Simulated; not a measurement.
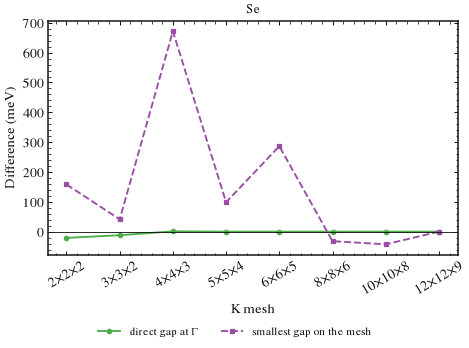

Gaps of Se, space group P1, 3 atoms in the cell, atoms moved at random, drawn with an rms of 0.05 Å (a = 4.36 Å, b = 4.36 Å, c = 4.95 Å, α = 90.00°, β = 90.00°, γ = 120.00°) as the k mesh is raised, all else fixed. The plot shows differences from the last run. The cell is at 8 GPa in PBE. Method: PBE, built-in PAW, no spin polarisation, no spin-orbit coupling, 420 eV cutoff, Gaussian smearing of 0.1 eV.

> How well are these gaps converged with the k mesh?

The direct gap at Γ starts −21 meV from the last run and stays within 10 meV of it from 4×4×3 on. The smallest gap on the mesh also hangs on how near the points fall to the band edges: over the last three meshes it lies between 0.943 and 0.985 eV, so it isn't settled to 10 meV.

| k mesh | direct gap at Γ (eV) | smallest gap on the mesh (eV) |
| --- | --- | --- |
| 2×2×2 | 2.463 | 1.143 |
| 3×3×2 | 2.472 | 1.026 |
| 4×4×3 | 2.485 | 1.657 |
| 5×5×4 | 2.484 | 1.083 |
| 6×6×5 | 2.484 | 1.272 |
| 8×8×6 | 2.484 | 0.953 |
| 10×10×8 | 2.484 | 0.943 |
| 12×12×9 | 2.484 | 0.985 |

Spin-orbit coupling is left out, which matters for Se. LDA, GGA and most meta-GGA functionals understate gaps.

Run times: 8 timed runs behind this took 2.7 s to 1.9 min of wall time each (median 13 s), on 2 threads of Intel Xeon at 2.5 GHz (Skylake/Cascade Lake). Launch command: `dft run input.yaml --threads 2 --pin off --max-ram 5632MiB --backend cpu --events-out ev --progress --plain --runs-dir out`. The hosts were shared with other jobs. The program was a development build.
